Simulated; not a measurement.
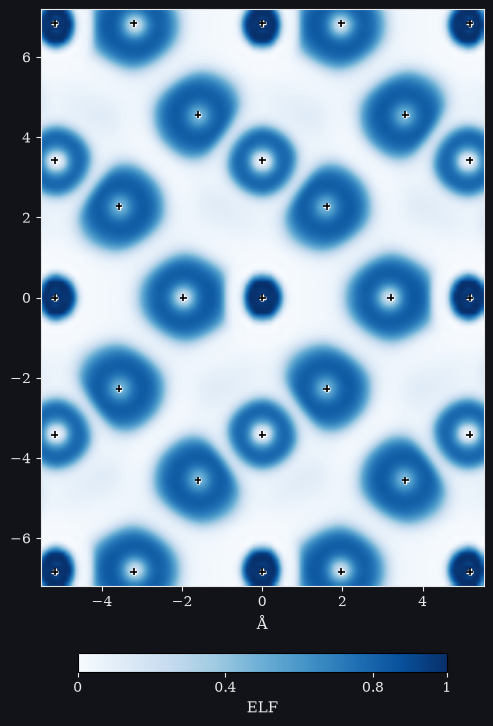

The electron localisation function on a plane through atoms (crosses mark nuclei in the plane).

Method: DFT LDA, scalar-relativistic, plane waves, PAW.

Candidates:
A. LiNbO₃, a = 5.18 Å, b = 5.18 Å, c = 13.68 Å, α = 90.00°, β = 90.00°, γ = 120.00°. Space group R-3c; changed on purpose from its base cell (volume × 1.03, shape and atoms relaxed); computed pressure about −5 GPa in this cell.
B. HgTe, a = 4.44 Å, b = 4.44 Å, c = 10.07 Å, α = 90.00°, β = 90.00°, γ = 120.00°. Space group P3₁21; a structure from a database of computed crystals, not necessarily the ambient phase.

Which system is this?

Answer. Candidate A: LiNbO₃ on the (100) plane of the conventional cell, which holds Li, Nb and O. Li–O (1.97 Å): the ELF peaks at about 0.85 in the valence shell of O, 0.6 Å from its nucleus, and falls to about 0.05 next to Li; a closed-shell, largely ionic contact. Nb–O (1.98 Å): the ELF peaks at about 0.80 in the valence shell of O, 0.6 Å from its nucleus, and drops to about 0.25 between the two atoms: no localised pair shows between them.

Wall times: LDA fixed-volume relaxation (10 atoms), 22 s on 2 threads; LDA cell relaxation (6 atoms), 2.8 min on one thread. They ran on virtual AMD Turin (Zen 5). This isn't a like-for-like benchmark. The hosts were shared with other jobs. The program was a development build.
